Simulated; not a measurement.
Input file:

```
crystal:
  lattice:
    - [5.8263928781, -2.054648955, 0.0]
    - [5.8263928781, 2.054648955, 0.0]
    - [-1.723233014, 0.0, 4.7713478577]
  atoms:
    - { symbol: In, position: [0.88820325, 0.88820325, 0.04684136] }
    - { symbol: In, position: [0.11179675, 0.11179675, 0.95315864] }
    - { symbol: Se, position: [0.66092759, 0.66092759, 0.66895562] }
    - { symbol: Se, position: [0.33907241, 0.33907241, 0.33104438] }
hamiltonian:
  xc: pbe
  pseudopotentials: { kind: paw }
kpoints:
  mp_grid: { grid: [5, 5, 5] }
scf:
  occupations: { method: fermi_dirac, width: 0.05 }
output:
  forces: true
  stress: true
  eigenvalues: true
  write_density: true
  write_potential: true
  elf: true
  volumetric_format: npy
relax:
  f_tol: 0.01
  max_steps: 40
  cell: { stress_tol: 0.05 }
```

Run with:

```sh
dft run input.yaml --threads 2 --pin off --max-ram 5632MiB --backend cpu --events-out ev --progress --plain --runs-dir out
```

Below, planes, directions and counts refer to the conventional cell (a = 11.53 Å, b = 4.14 Å, c = 5.57 Å, α = 90.00°, β = 108.47°, γ = 90.00°).

The fields are those of the run's last geometry, not of the input's.

Space group C2/m; a cell that goes back to a database of computed crystals (as listed there, or changed since), not necessarily the ambient phase.

These are results of an electronic-structure code, Kohn-Sham DFT of a periodic cell, PBE, built-in PAW, not measurements.

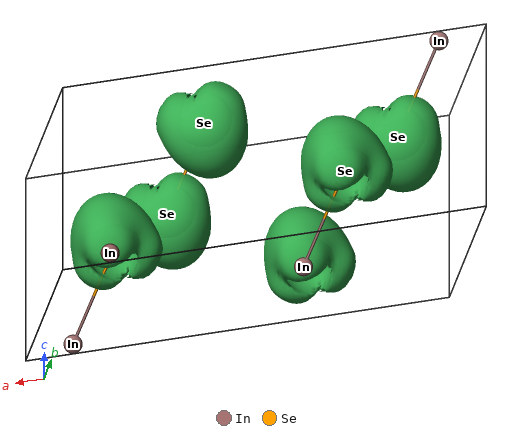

InSe. Isosurface of the ELF at 0.75 (green), seen at an oblique angle. Only the valence region is drawn (cores and ρ < 0.01 e/Å³ removed). Sticks mark near contacts.

Identify the bonds, lone pairs and shells in this picture.

At this value the surface marks out four regions wrapped around Se (the valence shell of each), counted in one cell of 8 atoms. Any copies at cell faces, edges or corners count once. Profiles from the grid: In–Se (2.70 Å): the ELF is about 0.50 at the midpoint. In–In (2.83 Å): the ELF reaches about 0.60 near the midpoint.

Does the calculation give a band gap?

It is gapped, with a Kohn–Sham gap of 1.1 eV at the computed k-points (the band edges may lie off the mesh, which would make the gap smaller).

A run of the PBE cell relaxation behind this (4 atoms in its input) needed 34 s of wall time on 2 threads of Intel Xeon Platinum 8488C (Sapphire Rapids), with a peak memory of 0.6 GiB. The host was shared with other jobs. The program was a development build.
